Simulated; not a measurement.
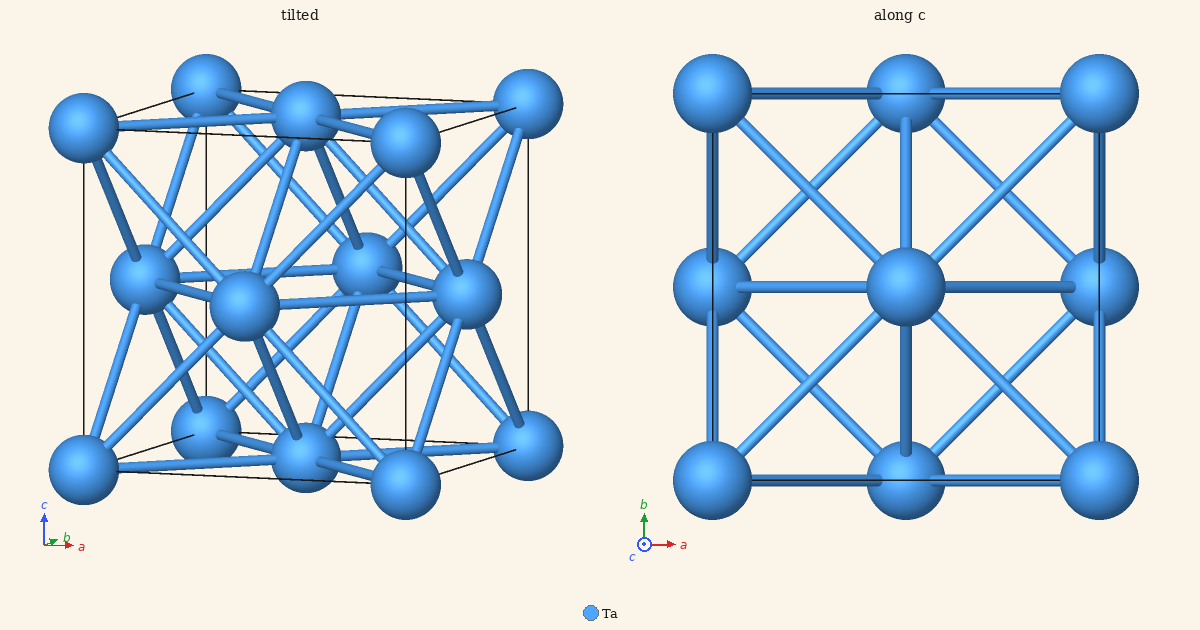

The structure above is drawn in ball-and-stick style and viewed slightly off an axis and along the c axis. Atoms at the boundary of the conventional unit cell (the box) are drawn once for each face, edge or corner they touch.

Ta, face-centred cubic (Cu type), space group Fm-3m (No. 225), a = 4.223 Å, b = 4.223 Å, c = 4.223 Å, α = 90.00°, β = 90.00°, γ = 90.00°. Provenance: a structure as deposited in the Crystallography Open Database. Earlier steps of the study may have refined or changed the cell and positions. It was the input of a calculation with the program.

This one geometry was computed with an electronic-structure code (DFT, plane waves, PAW) at four levels of theory: PBE with spin-orbit coupling, PBE, r2SCAN and PBEsol.

Which level gives the highest pressure at this volume, and what does that say about its equilibrium volume?

Answer. Highest: PBE with spin-orbit coupling (-0.2 GPa) and PBE (0.0 GPa), which points to the largest equilibrium volume. Lowest, with the smallest volume: PBEsol (-6.4 GPa). Levels within 0.5 GPa of each other can't be told apart.

How does the band gap change with the level of theory?

Answer. All levels give a metal.

Collect the results in a table.

Answer.
| level | cutoff (eV) | k-mesh of the run's cell | gap (eV) | pressure (GPa) |
| --- | --- | --- | --- | --- |
| PBE with spin-orbit coupling | 420 | 18×18×18 | metal | -0.2 |
| PBE | 420 | 18×18×18 | metal | 0.0 |
| r2SCAN | 500 | 18×18×18 | metal | -2.1 |
| PBEsol | 420 | 18×18×18 | metal | -6.4 |

Gaps are taken on the k-mesh, the band path or extra points of each run.

Wall time of the runs: PBE single point, 12 s; PBEsol single point, 16 s; PBE single point with spin-orbit coupling, 18 s; r2SCAN single point, 27 s. They ran on one thread of Arm Neoverse V1 or Intel Xeon Platinum 8259CL (Skylake/Cascade Lake). Launch command: `dft run input.yaml --threads 1 --pin off --max-ram 2560MiB --backend cpu --events-out ev --progress --plain --runs-dir out`. This isn't a like-for-like benchmark. The hosts were shared with other jobs. The program was a development build.
